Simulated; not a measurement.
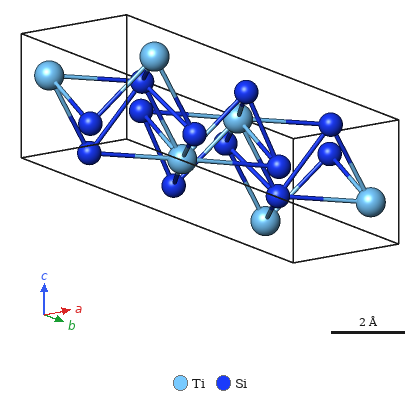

Phonons of solid TiSi₂, space group Cmcm (No. 63), at the zone centre. A ball-and-stick model of the conventional cell (2 times the calculation's cell), seen from a free direction. Lengths and directions refer to the drawn axes.

Theory: DFT PBEsol, scalar-relativistic, plane waves, PAW.

Input
```yaml
crystal:
  lattice:
    - [1.7585247991, -6.674123944, 0.0]
    - [1.7585247991, 6.674123944, 0.0]
    - [0.0, 0.0, 3.5556151821]
  atoms:
    - { symbol: Ti, position: [0.897517258, 0.102482742, 0.75] }
    - { symbol: Ti, position: [0.102482742, 0.897517258, 0.25] }
    - { symbol: Si, position: [0.5599863191, 0.4400136809, 0.75] }
    - { symbol: Si, position: [0.4400136809, 0.5599863191, 0.25] }
    - { symbol: Si, position: [0.2497198029, 0.7502801971, 0.75] }
    - { symbol: Si, position: [0.7502801971, 0.2497198029, 0.25] }
basis:
  ecutwfc: 420
kpoints:
  mp_grid: { grid: [14, 14, 14] }
hamiltonian:
  xc: pbesol
scf:
  occupations: { method: gaussian, width: 0.15 }
output:
  eigenvalues: true
phonons:
  method: fd
  supercell: [1, 1, 1]
  amplitude: 0.02
  eigenvectors: true
  dielectric: false
```

Launched with:
```bash
dft run input.yaml --threads 2 --pin off --max-ram 5120MiB --backend cpu --events-out ev --progress --plain --runs-dir out
```

> List the optical modes.

The calculation's cell holds 6 atoms, so there are 15 optical modes, in 15 levels. The optical modes span 3B₁g + 2B₁u + 2B₃u + 2B₂u + 3B₃g + 3A_g. No level is unstable.

```csv
level,symmetry,frequency (cm⁻¹),activity
1,B₁g,197,Raman-active
2,B₁u,203,infrared-active
3,B₃u,204,infrared-active
4,B₂u,229,infrared-active
5,B₃g,234,Raman-active
6,A_g,276,Raman-active
7,A_g,314,Raman-active
8,A_g,349,Raman-active
9,B₂u,350,infrared-active
10,B₁g,353,Raman-active
11,B₃g,360,Raman-active
12,B₁g,363,Raman-active
13,B₁u,379,infrared-active
14,B₃u,397,infrared-active
15,B₃g,466,Raman-active
```

In this calculation the crystal has no gap, so free carriers would screen its infrared response.

The displacement patterns, 6 of the levels:

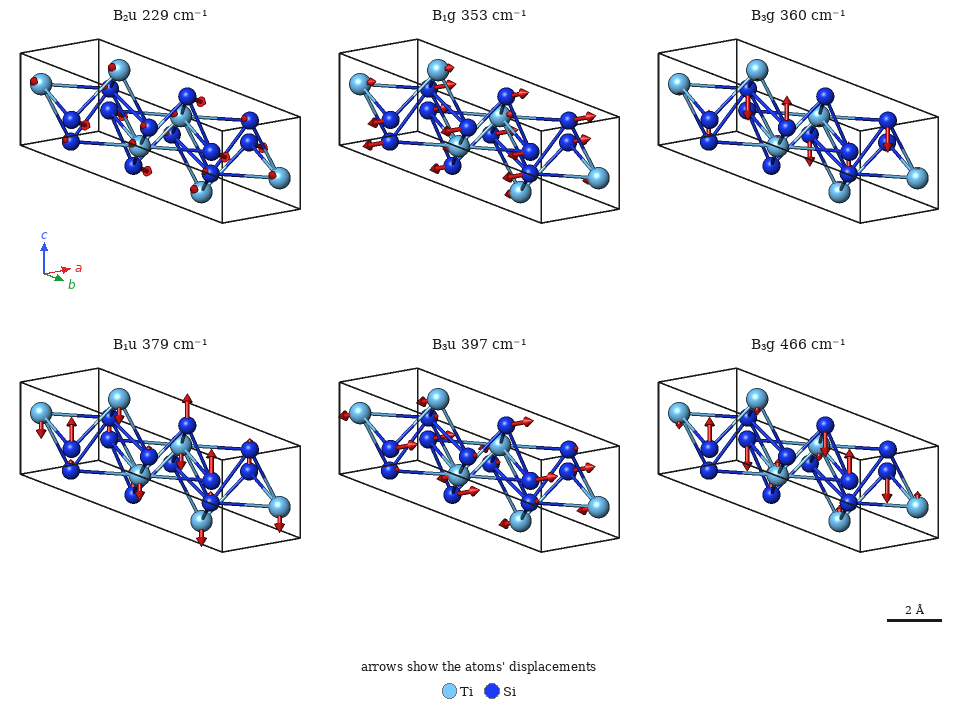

The PBEsol phonon run behind this needed 5.1 min of wall time on 2 threads of Intel Xeon 6975P-C (Granite Rapids), with a peak memory of 1.9 GiB. The host was shared, so the time is rough. The program was a development build.
